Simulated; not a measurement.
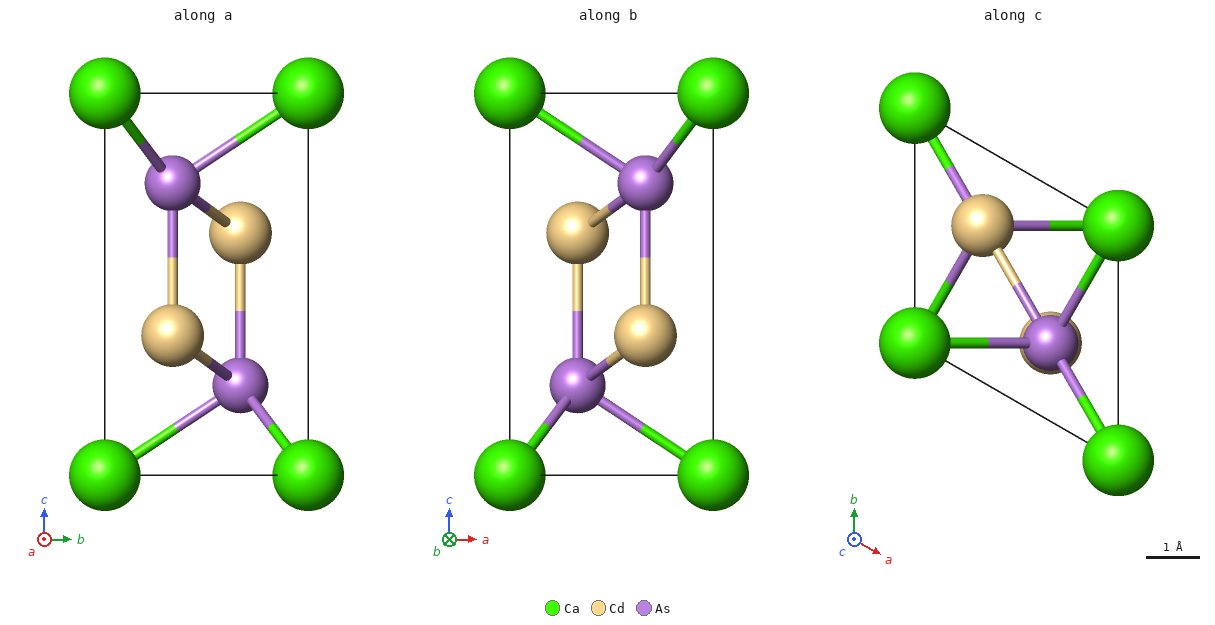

Drawn in the ball-and-stick manner and seen along the a axis, along the b axis and along the c axis. The conventional unit cell is drawn as a box.

Bonds are drawn for As–Ca up to 3.84 Å, As–Cd up to 3.42 Å (cut-off distances).

The composition is CaCd2As2.

> Identify the structure type.

CaAl₂Si₂ type.

> In how many dimensions do the bonds extend?

With all bonds counted the structure is a three-dimensional framework. Leaving out the bonds to Ca, what remains is CdAs layers parallel to (001).

The model was built from a structure as deposited in the Crystallography Open Database. Earlier steps of the study may have refined or changed the cell and positions. The program was used for an electronic-structure calculation on it.

Cost: the run behind this (5 atoms in its input, 3 SCF iterations) took 82 s on one thread of Intel Xeon at 2.5 GHz (Skylake/Cascade Lake), with a peak memory of 0.65 GiB. The host was shared, so the time is rough. The program was a development build.
